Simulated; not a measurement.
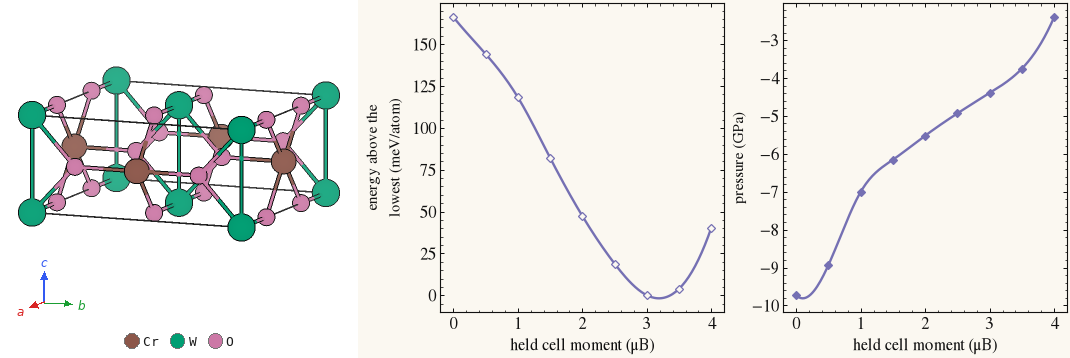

Calculation: fixed-spin-moment curve at fixed atoms: the total collinear moment of the cell is held, energies count from the lowest point of the curve, pressure is positive in compression; plane-wave DFT of a periodic cell. Level: PBEsol, collinear spin.

cell charge 0 e; exact exchange fraction 0; potentials PAW default; wave cutoff 420 eV; k mesh 8x8x12; k shift none; occupation rule Gaussian; occupation width 0.1 eV.

Cell as given: a = 4.661 Å, b = 4.661 Å, c = 2.924 Å, α = 90.00°, β = 90.00°, γ = 92.05°; 6 atoms.

**Figure.** Energy above the lowest and pressure against held cell moment for CrWO₄, space group Cmmm (No. 65). The conventional cell is drawn beside the plot.

The energy above the lowest is 166 meV/atom at held cell moment 0.0 μB and 40 meV/atom at 4.0 μB; the lowest computed point is at held cell moment 3.0 μB (0 meV/atom). The pressure rises from −9.731 GPa at held cell moment 0.0 μB to −2.393 GPa at 4.0 μB.

Keep in mind: one run started without moments.

Time and hardware: 9 timed runs behind this (PBEsol single point; inputs of 6 atoms) took 21 to 50 s of wall time each (median 41 s), on one thread of Intel Xeon at 2.8 GHz (Skylake/Cascade Lake). The hosts were shared, and the program was a development build.
